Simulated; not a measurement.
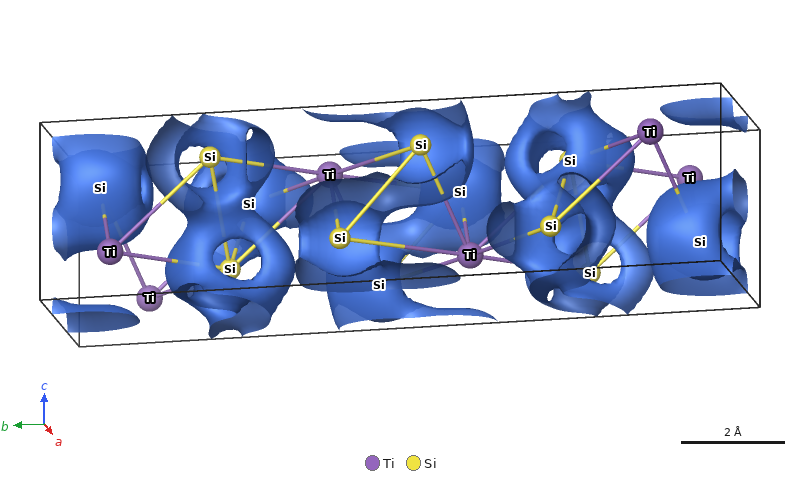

The picture shows: TiSi2. Isosurface of the ELF at 0.65 (blue), seen at an oblique angle. Core shells and regions of very low density are left out. Sticks mark near contacts.

Space group Cmcm; a cell that goes back to a database of computed crystals (as listed there, or changed since), not necessarily the ambient phase; started from the database_63 prototype, which need not be the ambient phase; computed without spin polarisation.

Theory: DFT PBE, scalar-relativistic, plane waves, PAW.

In a PAW calculation such maps are meaningful between the atoms, not at the nuclei.

Q: Identify the bonds, lone pairs and shells in this picture.

A: The surface consists of channels that run through the cell in one direction and sheets that run through the cell in two directions, counted in one cell of 12 atoms. Regions shared between cells count once. Profiles from the grid: Si–Si (2.40 Å): the ELF peaks at about 0.70 between the atoms. Ti–Si (2.59 Å): the ELF peaks at about 0.75 in the valence shell of Si, 0.9 Å from its nucleus, and is about 0.40 at the midpoint.

Timing: the PBE cell relaxation behind this (6 atoms in its input) took 1.7 min of wall time on one thread of Intel Xeon 6975P-C (Granite Rapids), with a peak memory of 0.78 GiB. The host was shared with other jobs. The program was a development build.
